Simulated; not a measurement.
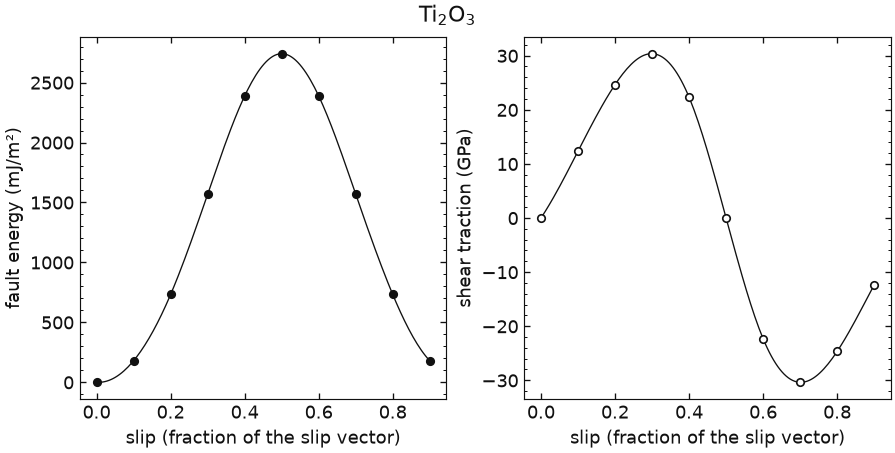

The figure shows the fault energy and shear traction against slip for Ti₂O₃, space group P2_1/m (No. 11).

The given structure:
```xyz
20
Lattice="-5.0606 0.0000 0.0075 0.0000 -2.9532 0.0000 2.1493 0.0000 14.3305" Properties=species:S:1:pos:R:3 pbc="T T T"
Ti   -0.4349   -2.2149    2.8832
Ti   -1.8906   -2.2149   10.0522
Ti   -1.8592   -2.2149   12.6591
Ti   -0.4035   -2.2149    5.4901
Ti   -3.0581   -0.7383    5.1792
Ti    0.5469   -0.7383   12.3407
Ti   -1.5710   -0.7383    0.6172
Ti   -3.0266   -0.7383    7.7861
O    -1.2070   -0.7383    4.2199
O    -2.6627   -0.7383   11.3889
O     0.0768   -0.7383    1.7785
O    -1.3788   -0.7383    8.9474
O    -3.9391   -2.2149    4.1187
O    -0.3341   -2.2149   11.2802
O    -0.9781   -0.7383   13.7197
O     0.4776   -0.7383    6.5507
O    -2.0827   -2.2149    1.7219
O    -3.5384   -2.2149    8.8909
O     1.3504   -2.2149   13.6109
O    -2.2545   -2.2149    6.4494
```

How it was computed, with an electronic-structure code: rigid slide of a crystal across a plane by tilting cell vector c, one fault a cell, unrelaxed, by plane-wave density functional theory with PAW datasets, free energies less that of the undisturbed cell; scalar-relativistic. Level: PBEsol, no spin polarisation.

```json
{"setting": "wave cutoff", "value": "420 eV"}
{"setting": "k mesh", "value": "7×11×3"}
{"setting": "occupations", "value": "Gaussian"}
{"setting": "smearing width", "value": "0.03 eV"}
{"setting": "k shift", "value": "(0, 0, 0) (mesh steps)"}
{"setting": "start", "value": "relaxed"}
{"setting": "height of the cut", "value": "0 (fraction of cell vector c)"}
{"setting": "slip vector", "value": "(0, 1) (multiples of cell vectors a and b)"}
```

The points at slip 0.6, 0.7, 0.8 and 0.9 follow from computed ones by symmetry.

Q: How high is the barrier to slip, and is there a metastable fault?

A: The highest fault energy among the points, a lower bound to the barrier to rigid slip along this vector, is 2740 mJ/m² at slip 0.5; no local minimum, hence no metastable fault, shows among the points.

Q: What does the shear traction do across the range?

A: It goes from 0.00 GPa at slip 0.0 to −12.35 GPa at 0.9, not monotonically, with a high of 30.37 GPa at 0.3 and a low of −30.37 GPa at 0.7.

Q: What does the calculation give for the spacing at cut?

A: 1.23 Å.

Caveats: atoms far too close at some points of the scan; narrow smearing for a metal; no spin polarisation, a magnetic state may lie lower; odd k mesh can miss points on the zone edge.

Time and hardware: 6 of the runs behind this (PBEsol single point; inputs of 20 atoms) needed 21 to 67 s of wall time each (median 47 s), on 2 threads of AMD EPYC 9R45 (Zen 5). Launch command: `dft run input.yaml --threads 2 --pin off --max-ram 5120MiB --backend cpu --events-out ev --progress --plain --runs-dir out`. The hosts were shared with other jobs. The program was a development build.
